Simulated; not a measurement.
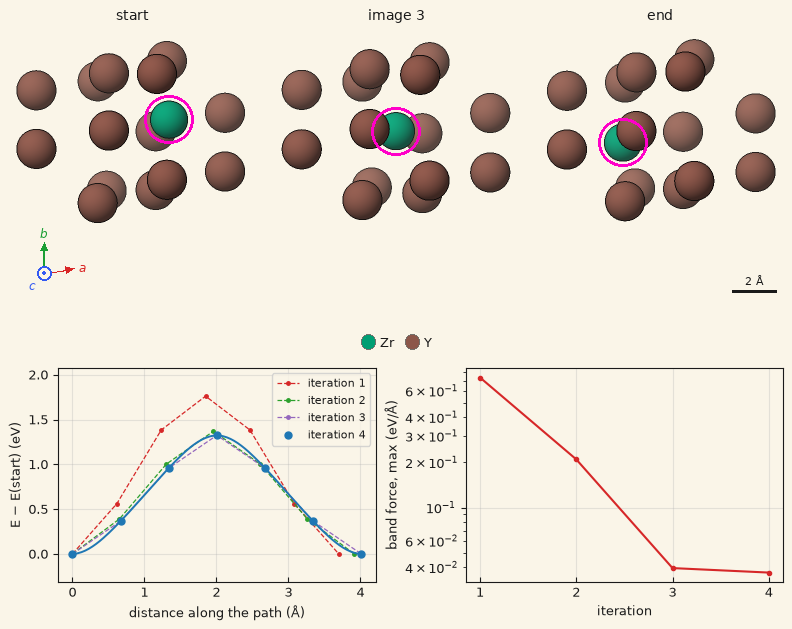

A nudged-elastic-band calculation for a defect cell of composition Y16Zr (17 atoms in the cell). Images are numbered from 0 (start) to 6 (end). The plot follows the band through its iterations. A spheres-only model of the atoms within 4.9 Å of the middle of the path, seen along the c axis. The moving atom is ringed, with any periodic copies.

Method: DFT PBEsol, scalar-relativistic, plane waves, PAW. Settings: plane-wave cutoff 420 eV; k-point mesh 3 × 3 × 3; Gaussian smearing 0.1 eV; 5 movable images; climbing image.

**Did the band converge, and can the barrier be trusted?**

The run is converged, with reservations. The band converged in 4 iterations. The largest component of the band force went from 0.74 to 0.037 eV/Å. The climbing image converged on the top of the path. Its curvatures weren't checked. The first iteration put the highest image at 1.76 eV. The two ends have the same energy, and the highest point, image 3, lies 1.32 eV above the start.

Limits of the set-up: the periodic images lie only 8.4 Å apart, so the values are limited by the cell's size.

Run time: the PBEsol path search behind this (17 atoms in its input) took 15 min (wall time) on 4 threads of Intel Xeon at 2.5 GHz (Skylake/Cascade Lake), with a peak memory of 4.5 GiB. The host was shared with other jobs. The program was a development build.
